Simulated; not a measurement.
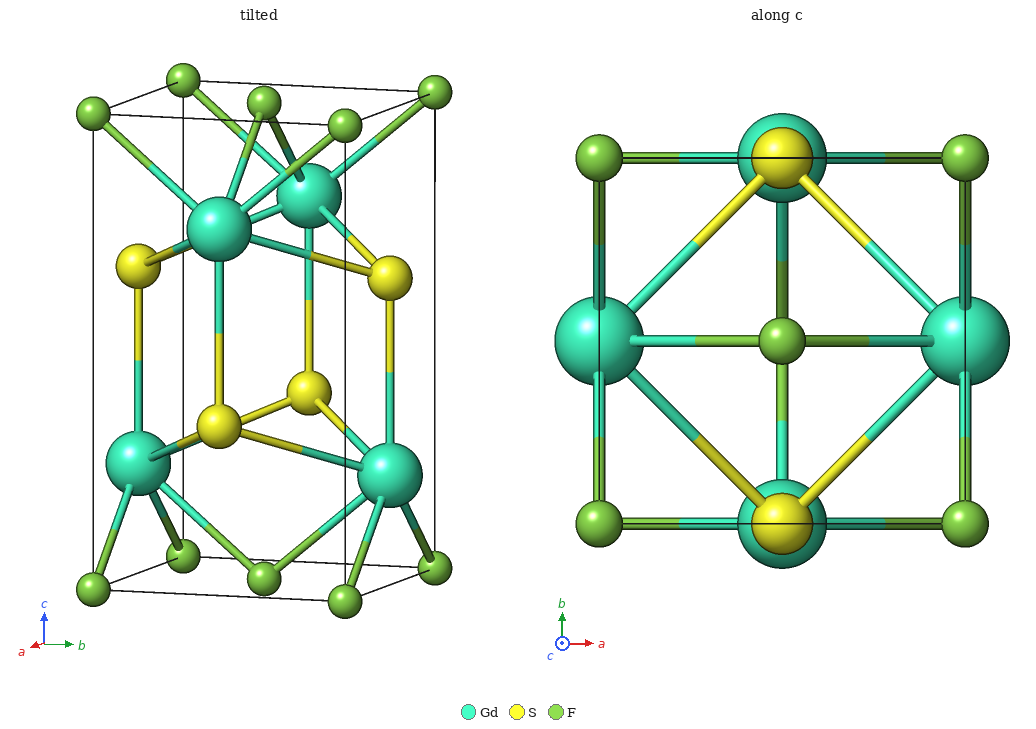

We look at a ball-and-stick model of the crystal slightly off an axis and along the c axis. One conventional unit cell is framed, with atoms on its boundary repeated. Cell: a = 3.85 Å, b = 3.85 Å, c = 6.92 Å, α = 90.00°, β = 90.00°, γ = 90.00°.

Starting structure: a structure as deposited in the Crystallography Open Database. Earlier steps of the study may have refined or changed the cell and positions. It went into a calculation with the program.

> Describe the crystal.

It has the composition GdSF. Its lattice is primitive tetragonal, its space group P4/nmm (No. 129). Type of structure: PbFCl type. In the cell are 2 Gd, 2 S, 2 F, which makes 2 formula units. About every Gd there are five S and four F (about 2.9 Å to S, 2.5 Å to F). The S atoms are each bonded to five Gd at about 2.9 Å. Each F is bonded to four Gd in a distorted tetrahedral arrangement at about 2.5 Å. The bonds build a three-dimensional framework.

The calculation used DFT LDA, scalar-relativistic, plane waves, PAW, with E_cut = 420 eV, an 8×8×4 k-point grid, Gaussian smearing of 0.05 eV, collinear spins.

> Which atoms carry magnetic moments in this run, and how do they order?

The state reached is ferromagnetic. Sizes: Gd 6.8 μB; net moment 14.0 μB in the run's cell of 6 atoms.

> Metal or not?

A semiconductor at this level, with a gap of 0.92 eV on the k-mesh.

> Does the calculation find this structure at rest?

No. The largest force is 0.31 eV/Å, on Gd. The pressure is -8.1 GPa, so the cell would contract.

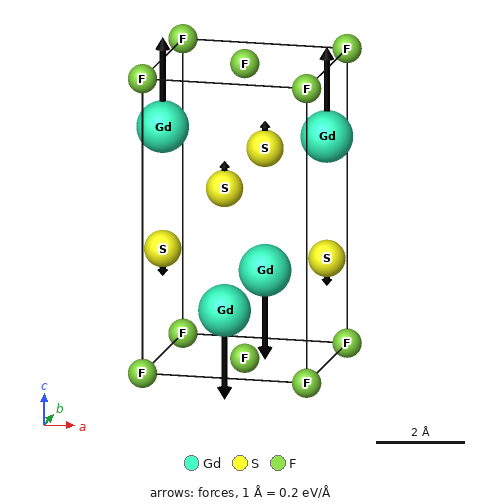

The forces as arrows. The run's cell of 6 atoms is drawn.

Cost: the LDA single point behind this (6 atoms in its input) took 7.2 s on 4 threads of Arm Neoverse V2, with a peak memory of 0.62 GiB. Launch command: `dft run input.yaml --threads 4 --pin off --max-ram 8192MiB --backend cpu --events-out ev --progress --plain --runs-dir out`. The host was shared, so the time is rough. The program was a development build.
